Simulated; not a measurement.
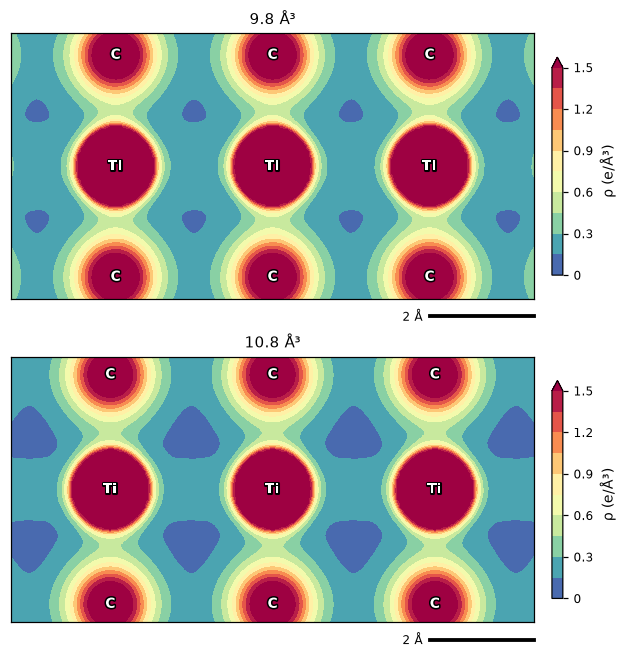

TiC. The valence electron density of cells scaled evenly to different volumes (given per atom above each panel), on the (101̄) plane of each (indices in the axes of the cell below), at one length scale and on one colour scale.

A structure from a database of computed crystals, not necessarily the ambient phase.

Theory: Kohn-Sham DFT of a periodic cell, HSE06, built-in PAW.

Core electrons are frozen (PAW), and the valence fields are smoothed inside the atomic spheres.

The largest cell:

```
CELL_PARAMETERS angstrom
0.00000 2.20819 2.20819
2.20819 0.00000 2.20819
2.20819 2.20819 0.00000
ATOMIC_POSITIONS crystal
Ti 0.00000 0.00000 0.00000
C 0.50000 0.50000 0.50000
```

| volume (Å³/atom) | Ti–C contact in the plane (Å) | ρ at its midpoint (e/Å³) | pressure (GPa) | 
| --- | --- | --- | --- |
| 9.75 | 2.136 | 0.551 | 6.7 | 
| 10.16 | 2.166 | ? | ? | 
| 10.77 | 2.208 | 0.484 | −18.0 | 

**Estimate the missing row, and compare with the calculation.**

Over the known rows ln ρ falls by 1.80 per Å of Ti–C distance (the line through the two), which gives 0.522 e/Å³ at 2.166 Å; the calculation gives 0.522 e/Å³. For the pressure, a straight line in volume between the neighbouring rows gives −3.2 GPa; the calculation gives −4.7, lower because pressure rises ever faster on compression.

Timing: 3 timed runs behind this (HSE06 single point; inputs of 2 atoms) needed 9.3 to 21 s of wall time each, on one NVIDIA H100 GPU, with 2 threads of AMD EPYC 7R13 (Zen 3). The hosts were shared, and the program was a development build.
